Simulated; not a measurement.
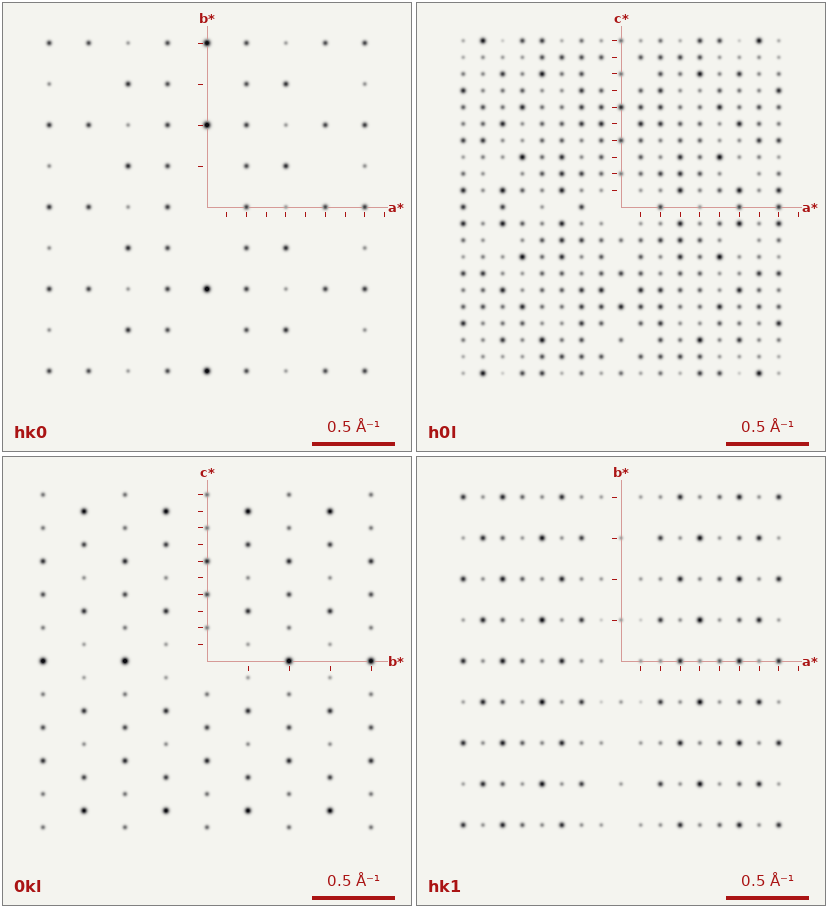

Simulated precession-type sections (neutrons; kinematic intensities, B = 0.5 Å²). The ticks mark integer indices of the conventional cell.

Read the reciprocal cell and give the direct cell.

a* = 0.122, b* = 0.253, c* = 0.103 Å⁻¹; the cell is orthorhombic with a = 8.22 Å, b = 3.95 Å, c = 9.75 Å.

Which reflection conditions do the layers show?

Reflections are present only under these conditions. hkl: no condition; hk0: h = 2n; h0l: no condition; 0kl: k + l = 2n; h00: h = 2n; 0k0: k = 2n; 00l: l = 2n. The lattice is primitive (P). A few very weak reflections are below the display threshold.

Which space groups fit?

The intensities have Laue symmetry mmm (the hk0 layer shows 2mm, hk1 shows 2mm). With these conditions the candidates are Pn2_1a (No. 33), Pnma (No. 62) (symbols for these axes; some are non-standard settings). Diffraction geometry alone does not choose among them; the structure has Pnma. The compound is SbSBr. Structure: the end point of a relaxation (final pressure about -1.4 GPa) with DFT, PAW plane waves, lda.

Run time: the run behind this (12 atoms in its input) took 2.2 min on 2 threads of Arm Neoverse V1. The command was `dft run input.yaml --threads 2 --pin off --max-ram 3584MiB --backend cpu --events-out ev --progress --plain --runs-dir out`. The host was shared, so the time is rough. The program was a development build.
